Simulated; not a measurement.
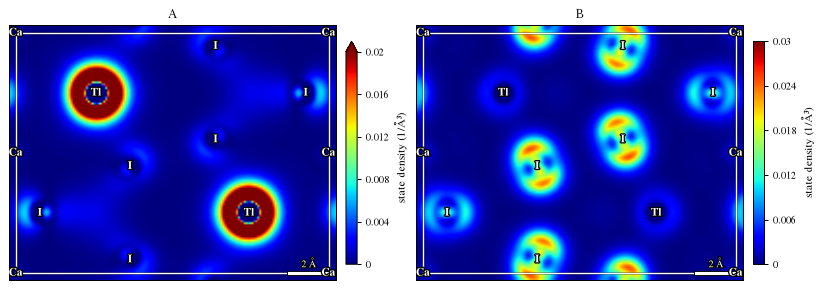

CaTlI3: densities of the states in two energy windows, on the (100) plane of the conventional cell.

Space group Cmcm. Spin-orbit coupling, left out here, splits and shifts the levels of such heavy elements, by tenths of an eV up to several eV. The cell comes from a database of computed structures, not from a measurement.

All numbers below come from DFT PBE, scalar-relativistic, plane waves, PAW.

In a PAW calculation such maps are meaningful between the atoms, not at the nuclei.

### Match the panels to the energy ranges (zero at the valence-band maximum): −4.63 to −4.16 eV and −0.6 to 0.0 eV.

Panel A: −4.63 to −4.16 eV, a separate group of bands, mainly Tl 6s (75 %) and I 5p (20 %).
Panel B: −0.6 to 0.0 eV, the top of the valence band, mainly I 5p (95 %).
The characters are Löwdin shares on a minimal set of atomic orbitals.

Timing: of two timed runs behind this (inputs of 10 atoms), the shorter took 46 s of wall time and the longer 71 s, on 2 threads of Intel Xeon Platinum 8259CL (Skylake/Cascade Lake). The hosts were shared with other jobs. The program was a development build.
